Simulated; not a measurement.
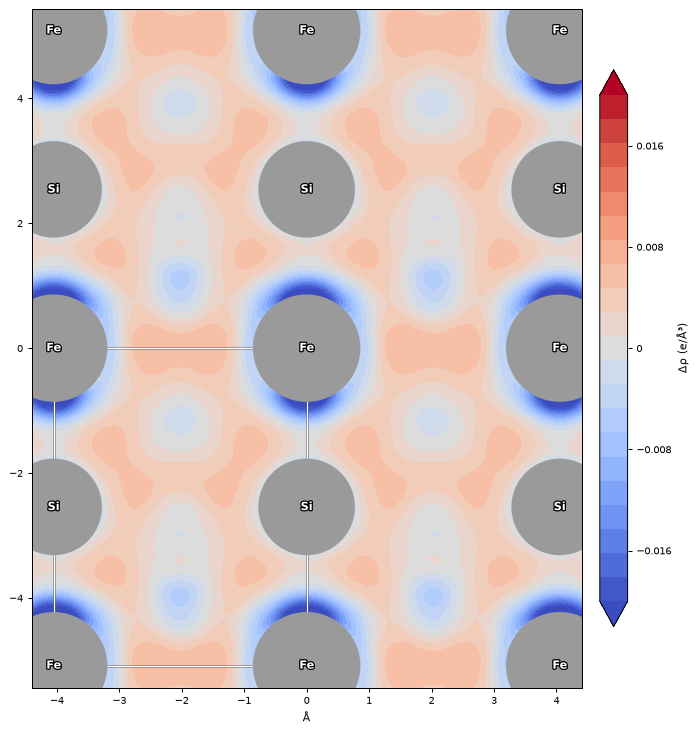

Fe$_{2}$Si: difference of two self-consistent densities at the same geometry, ρ(r2SCAN) − ρ(PBE), on the (100) plane of the conventional cell. Grey discs cover the cores, where the PAW densities can't be compared. Cores are masked to 0.9 Å (Fe) and 0.8 Å (Si).

Space group P-3m1; not relaxed (largest force 0.5 eV/Å); spin-polarised. r2SCAN tends to overestimate the moments of metals.

Both runs: unnamed code, scalar-relativistic, plane waves and PAW, same cutoff, k-points and PAW files (made with PBE).

```
Fe Si
1.0
     4.05200    0.00000    0.00000
    -2.02600    3.50913    0.00000
     0.00000    0.00000    5.08500
Fe Si
4 2
Direct
  0.00000 0.00000 0.00000
  0.00000 0.00000 0.50000
  0.33333 0.66667 0.78000
  0.66667 0.33333 0.22000
  0.33333 0.66667 0.28000
  0.66667 0.33333 0.72000
```

### What differs between the two levels of theory?

Against PBE, and outside the masked cores, the largest gain lies at the edge of the masked core of Fe, and the largest loss lies at the edge of the masked core of Fe. Bader charges are Fe −0.17 to +0.30 and Si −0.05 e with PBE and Fe −0.10 to +0.36 and Si −0.19 e with r2SCAN. Among metals such charges hang on how the charge between the atoms is shared out. At this volume the pressure is −12 GPa with PBE and −9 GPa with r2SCAN. The integrated |spin density| goes from 7.9 to 10.3 μB in the cell of the calculation, and part of the map comes from this change.

Run times: 4.1 min (r2SCAN) and 2.5 min (base cell), on 2 threads of Arm Neoverse N1 (shared host).
